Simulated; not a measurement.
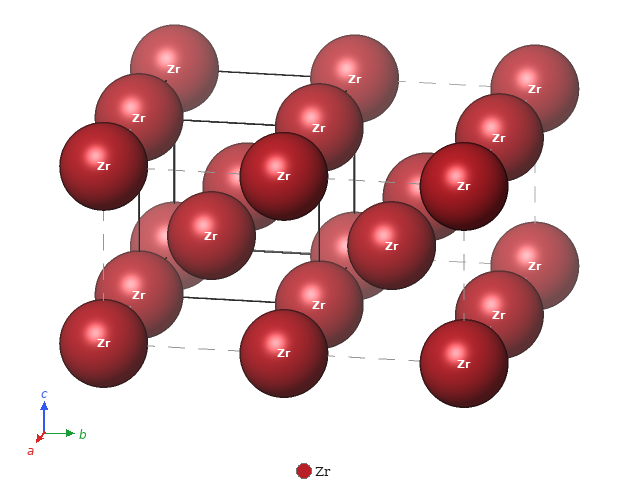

Figure: spheres-only view slightly off an axis. The structure is repeated 2×2×1 times; solid lines mark one drawn cell (a repeat of the simulation cell). Cell: a = 3.620 Å, b = 3.620 Å, c = 3.620 Å, α = 90.00°, β = 90.00°, γ = 89.43°.

The element is zirconium. Strictly the space group is Fmmm (No. 69, within 0.01 Å). It is a distorted form of a body-centred cubic structure, space group Im-3m (No. 229) within 0.25 Å: body-centred cubic (W type). The cell holds two atoms. Zr is coordinated by eight Zr in a cubic arrangement at about 3.1 Å. Not all metal-metal contacts are counted.

Starting structure: a structure as deposited in the Crystallography Open Database. The cell was then strained or its atoms displaced on purpose. It was run through an electronic-structure code as a DFT input.

At this level of theory the cell isn't at rest (stretched, at -7 GPa), so its distances can differ from those at equilibrium, the more so the softer the solid.

Time and hardware: the PBEsol single point behind this needed 18 s of wall time on one thread (processor not recorded). The program was a development build.
